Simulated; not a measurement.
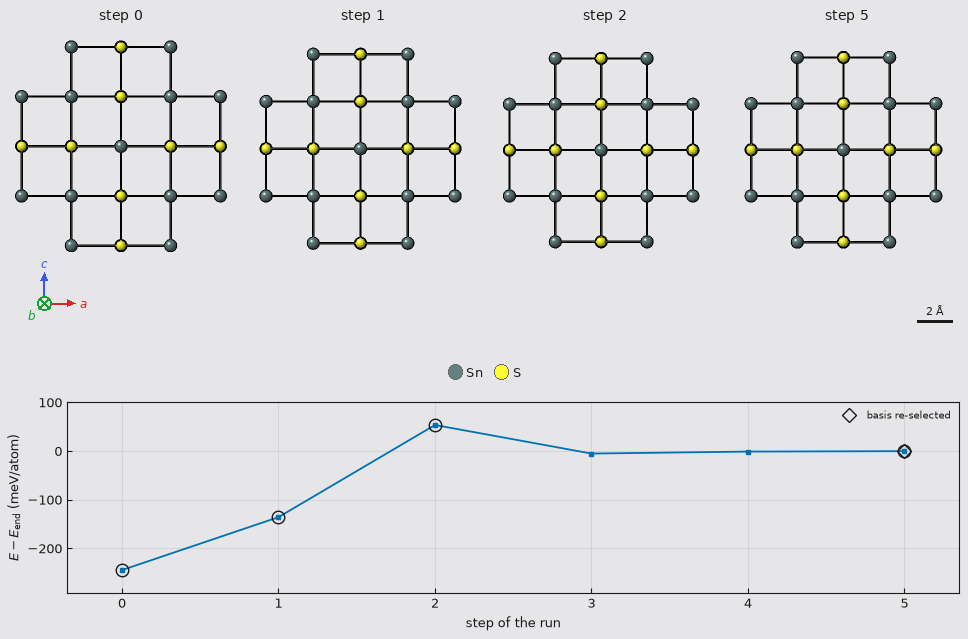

Frames of a relaxation of a crystal of SnS (set up in Fm-3m), marked on the history of the run. The picture is a ball-and-stick view of the conventional cell (4 times the calculation's cell), seen along the b axis. Lengths and directions refer to the drawn axes.

Case: relaxed at 20 GPa.

Theory: DFT PBE+D3(BJ), scalar-relativistic, plane waves, PAW. Settings: plane-wave cutoff 420 eV; k-point mesh 8 × 8 × 8; occupations fixed; target pressure 20 GPa; no spin polarisation; cell and atoms relaxed; force threshold 0.001 eV/Å; at most 60 steps.

Question: Describe the path.

Answer: The atoms keep their places relative to the cell (all moves are under 0.005 Å). The drawn cell changes as follows: a = b = c 5.768 → 5.362 Å (−7.0 %); the volume changes by −19.7 %. Near-neighbour distances that change, for instance: S–Sn 2.884 → 2.681 Å. The space group stays Fm-3m (No. 225). After 4 accepted moves (5 points after the start) the energy has risen by 244 meV per atom. With the target pressure of 20 GPa, the enthalpy E + pV changes by −344 meV per atom. All forces vanish by symmetry, so only the cell relaxes. Pressure: 0.01 GPa at the start and 19.99 GPa at the end. At 1 point the geometry stayed and the basis and grid were re-selected for the new cell (energy shift of 0.9 meV per atom at most each time). From step 0 to 1: volume −13.9 %, energy +109 meV per atom. From step 1 to 2: volume −8.6 %, energy +189 meV per atom. From step 2 to 5: volume +2.2 %, energy −53.8 meV per atom.

```csv
step,"E − E(0), meV/atom","pressure, GPa","volume, Å³/atom",note
0,0.00,0.01,23.983,
1,108.78,11.90,20.643,
2,298.19,22.94,18.859,
3,239.49,19.77,19.301,
4,243.55,19.99,19.268,
5,244.43,19.99,19.268,"same geometry, new basis"
```

The PBE+D3(BJ) cell relaxation behind this (2 atoms in its input) took 18 s (wall time) on one thread of Intel Xeon at 2.5 GHz (Skylake/Cascade Lake), with a peak memory of 0.34 GiB. The command was `dft run input.yaml --threads 1 --pin off --max-ram 3072MiB --backend cpu --events-out ev --progress --plain --runs-dir out`. The host was shared, so the time is rough. The program was a development build.
